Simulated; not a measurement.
System: a (111) slab cut from Ta (Fm-3m), 12 atoms in the cell, the slab at its places in the relaxed adsorbed structure.

```cif
data_structure
_symmetry_space_group_name_H-M 'P 1'
_symmetry_Int_Tables_number 1
_cell_length_a 5.9723
_cell_length_b 5.9723
_cell_length_c 23.5954
_cell_angle_alpha 90.000
_cell_angle_beta 90.000
_cell_angle_gamma 120.000
_cell_volume 728.84
loop_
_atom_site_label
_atom_site_type_symbol
_atom_site_fract_x
_atom_site_fract_y
_atom_site_fract_z
_atom_site_occupancy
Ta1 Ta 0.33333 0.16667 0.33905 1
Ta2 Ta 0.33333 0.66667 0.33905 1
Ta3 Ta 0.83333 0.16667 0.33905 1
Ta4 Ta 0.83333 0.66667 0.33905 1
Ta5 Ta 0.58313 0.41635 0.43845 1
Ta6 Ta 0.58273 0.91723 0.43864 1
Ta7 Ta 0.08399 0.41594 0.43864 1
Ta8 Ta 0.08366 0.91688 0.43845 1
Ta9 Ta 0.83336 0.66668 0.53485 1
Ta10 Ta 0.83331 0.16664 0.54177 1
Ta11 Ta 0.33334 0.66666 0.54177 1
Ta12 Ta 0.33337 0.16668 0.54189 1
```

Method: DFT PBE, scalar-relativistic, plane waves, PAW, no spin polarisation, 4×4×1 k mesh, 420 eV cutoff.

What does the potential across the slab give for the work function?

The work function is 4.78 eV on the top face and 4.75 eV on the bottom face. The two vacuum levels nearly agree, so the slab has next to no dipole along its normal. The outermost atoms are 4.8 Å apart, which leaves 18.8 Å of vacuum in a cell 23.6 Å high.

The atoms aren't at rest in this cell (largest force 1.0 eV/Å), so the relaxed material can differ. Spin-orbit coupling is left out, which matters for Ta.

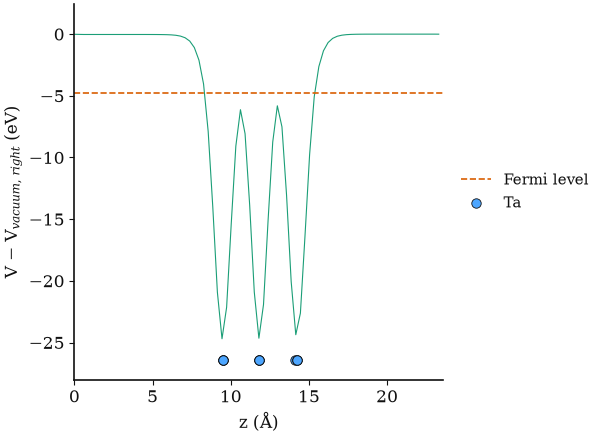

Plane-averaged electrostatic potential energy of an electron across the slab; circles at the bottom mark the heights of the atoms.

The PBE single point behind this (12 atoms in its input) took 24 s on 4 threads of Intel Xeon at 2.5 GHz (Skylake/Cascade Lake), with a peak memory of 1.6 GiB. Command: `dft run input.yaml --threads 4 --pin off --max-ram 10240MiB --backend cpu --events-out ev --progress --plain --runs-dir out`. The host was shared with other jobs. The program was a development build.
